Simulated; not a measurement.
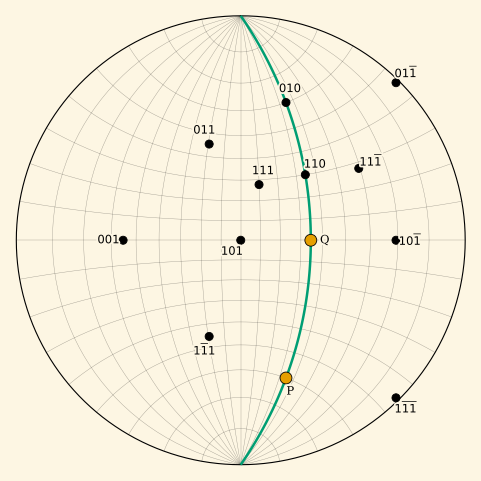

For TePtSe, the geometry relaxed with DFT PBE+D3(BJ), scalar-relativistic, plane waves, PAW: stereographic projection of plane normals (upper hemisphere) centred on (1 0 1). All values are computed from the atomic coordinates in the standard setting (tolerance 0.002 Å).

a = 3.923 Å, b = 3.923 Å, c = 4.911 Å, α = 90.00°, β = 90.00°, γ = 120.00°.

### Index the poles marked P, Q.

P is (1 −1 0), in four indices (1 −1 0 0), 65.7° from the centre; Q is (1 0 0), in four indices (1 0 −1 0), 34.7° from the centre.

### Which zone does the coloured great circle trace?

The zone [0 0 1]: its poles satisfy l = 0.

### What is the angle between the normals of (1 −1 1) and (0 0 1), and what are their d_hkl = 1/|g|?

55.3°; d = 2.794 Å and 4.911 Å.
